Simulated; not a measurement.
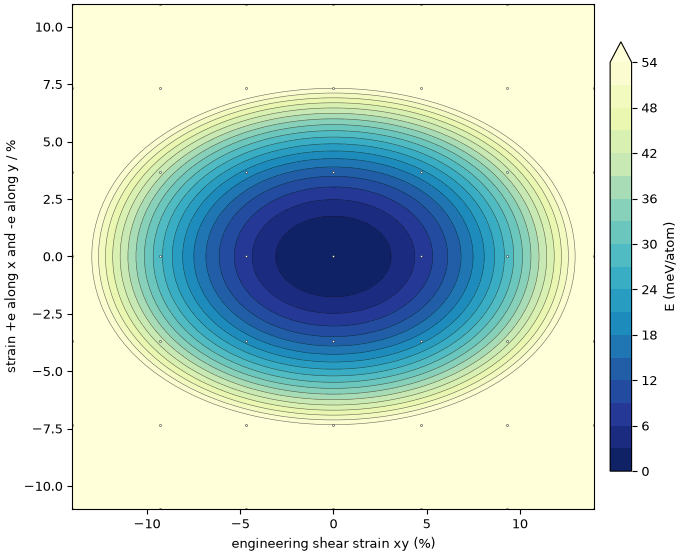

Sn2Pt (Fm-3m, No. 225; 3 atoms in the cell). The energy is mapped over two homogeneous strains (x, y and z along the cube axes). The first coordinate is: engineering shear strain xy; the second: strain +e along x and -e along y. Nothing is relaxed (fractional coordinates fixed). Grid: 7 × 7 points; 16 points were computed and 33 follow by symmetry. Points are written as (first, second). All energies are given in meV/atom relative to the lowest grid point. All numbers below come from an electronic-structure code, DFT PBEsol, scalar-relativistic, plane waves, PAW. Settings: cutoff 420 eV, k-mesh 10×10×10, gaussian smearing 0.15 eV, no spin polarisation.

Drawn: filled contours, dots at the grid points, one colour for all values above the top of the scale. Between grid points the surface is interpolated.

Where is the minimum, and how stiff is the crystal against these two strains (in GPa)?

Answer. The interpolated minimum is at 0.0 % and 0.0 %. Divided by the cell volume of 67.2 Å³, the second derivatives of the energy there are about 44 GPa along the first strain and 140 GPa along the second, with a cross term of about 0 GPa (clamped ions). Round the minimum the two coordinates are nearly uncoupled.

Cost: the run behind this (3 atoms in its input) took 11 min (wall time) on one thread of Arm Neoverse N1. Command: `dft run input.yaml --threads 1 --pin off --max-ram 2048MiB --backend cpu --events-out ev --progress --plain --runs-dir out`. The host was shared, and the program was a development build.
